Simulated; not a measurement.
Input file:

```
crystal:
  lattice:
    - [-3.108, 3.108, 2.436]
    - [3.108, -3.108, 2.436]
    - [3.108, 3.108, -2.436]
  atoms:
    - { symbol: Ta, position: [0.158, 0.658, 0.816] }
    - { symbol: Ta, position: [0.658, 0.842, 0.5] }
    - { symbol: Ta, position: [0.842, 0.342, 0.184] }
    - { symbol: Ta, position: [0.342, 0.158, 0.5] }
    - { symbol: Ni, position: [0.75, 0.75, 0.0] }
    - { symbol: Ni, position: [0.25, 0.25, 0.0] }
basis:
  ecutwfc: 500
kpoints:
  mp_grid: { grid: [10, 10, 10] }
hamiltonian:
  xc: r2scan
scf:
  occupations: { method: gaussian, width: 0.1 }
output:
  forces: true
  stress: true
  eigenvalues: true
  write_density: true
  write_potential: true
  elf: true
  volumetric_format: npy
relax:
  adjacent_minimum: "off"
  f_tol: 0.005
  max_steps: 80
  cell: { stress_tol: 0.05 }
```

Launched as:

```sh
dft run input.yaml --threads 1 --pin off --max-ram 2560MiB --backend cpu --events-out ev --progress --plain --runs-dir out
```

Below, planes, directions and counts refer to the conventional cell (a = 6.19 Å, b = 6.19 Å, c = 4.84 Å, α = 90.00°, β = 90.00°, γ = 90.00°).

The fields are those of the run's last geometry, not of the input's.

Space group I4/mcm; computed without spin polarisation.

Theory: DFT r2SCAN, scalar-relativistic, plane waves, PAW.

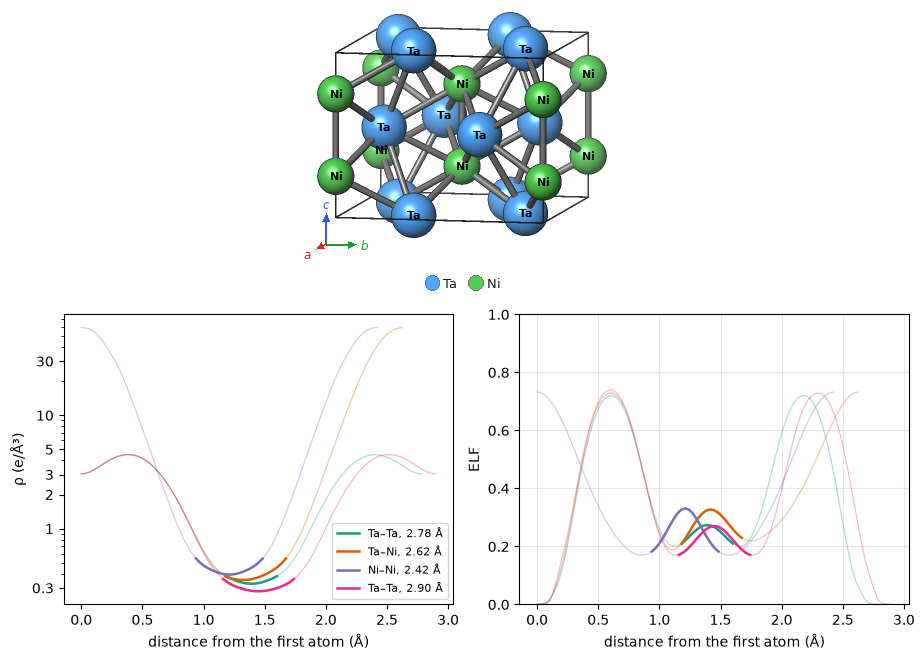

Ta$_{2}$Ni. Valence electron density and electron localisation function along straight lines between neighbouring atoms. Thin, pale parts lie inside the atomic spheres. The structure is drawn too.

Core electrons are frozen (PAW), and the valence fields are smoothed inside the atomic spheres.

### Compare the contacts.

Ta–Ta (2.78 Å): ρ is about 0.33 e/Å³ halfway; the ELF is about 0.25 at the midpoint: no shared electron pair shows on this line.
Ta–Ni (2.62 Å): ρ is about 0.35 e/Å³ halfway; the ELF is about 0.30 at the midpoint; no localised pair shows between them.
Ni–Ni (2.42 Å): ρ is about 0.39 e/Å³ halfway; the ELF is about 0.35 at the midpoint.
Ta–Ta (2.90 Å): ρ at the midpoint is about 0.28 e/Å³; the ELF is about 0.25 at the midpoint: no shared electron pair shows on this line.

Time and hardware: a run of the r2SCAN cell relaxation behind this (6 atoms in its input) took 9.2 min of wall time on one thread of Arm Neoverse V2, with a peak memory of 0.96 GiB. The host was shared, so the time is rough. The program was a development build.
